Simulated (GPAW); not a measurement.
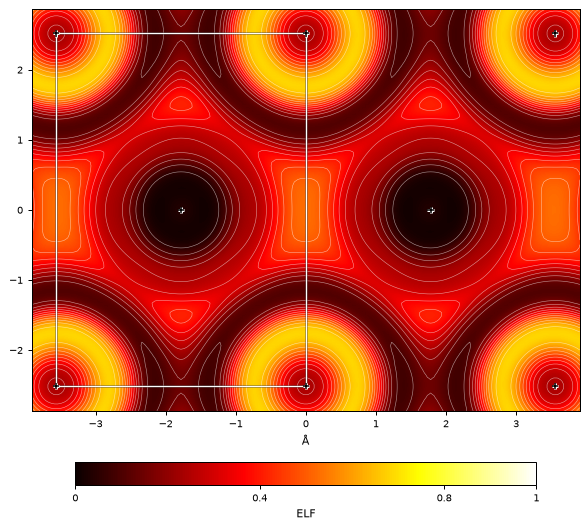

The ELF on a plane through atoms (crosses mark nuclei in the plane).

Level of theory: GPAW, Kohn-Sham DFT of a periodic cell, PBEsol, PAW data sets made by gpaw-setup for the functional.

Candidates:
A. YZn, a = 3.56 Å, b = 3.56 Å, c = 3.56 Å, α = 90.00°, β = 90.00°, γ = 90.00°. Space group Pm-3m; computed pressure about −2 GPa in this cell.
B. ZrSe2, a = 3.80 Å, b = 3.80 Å, c = 6.19 Å, α = 90.00°, β = 90.00°, γ = 120.00°. Space group P-3m1.

> Which candidate gave the map?

Candidate A: YZn on the (011) plane of the conventional cell, which holds Y and Zn. Y–Zn (3.08 Å): the ELF is about 0.20 at the midpoint: no shared electron pair shows on this line.

Wall times: PBEsol single point (2 atoms), 28 s; PBEsol band structure (3 atoms), 93 s. They ran on one thread of Arm Neoverse V1. Each time covers all that its run computed. The hosts were shared, so the times are rough.
